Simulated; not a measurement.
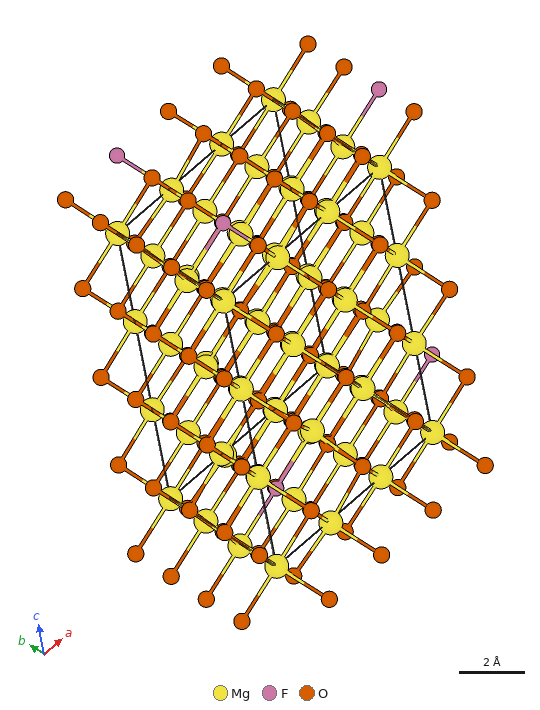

We look at a ball-and-stick model of the crystal slightly off an axis. Atoms at the boundary of the simulation cell (the box) are drawn once for each face, edge or corner they touch. Some atoms of the next cells are drawn as well.

The composition is Mg27O26F.

**How many neighbours does O have, and of what kind?**

Each O has six Mg in an octahedral arrangement at about 2.0 Å.

**What is the coordination of F?**

Six Mg in an octahedral arrangement at about 2.1 Å.

**What kind of network do the bonds form?**

The bonds build a three-dimensional framework.

The initial geometry was a structure as deposited in the Crystallography Open Database, repeated into a supercell with a point defect put in. The atoms were relaxed in a fixed cell with DFT, PBE, plane-wave PAW, scalar-relativistic, frozen cores.

At this level of theory the cell isn't at rest (compressed, at 35 GPa), so its distances can differ from those at equilibrium, the more so the softer the solid.

The run behind this (54 atoms in its input) needed 27 s (wall time) on 4 threads of Intel Xeon 6975P-C (Granite Rapids), with a peak memory of 2.7 GiB. The host was shared with other jobs. The program was a development build.
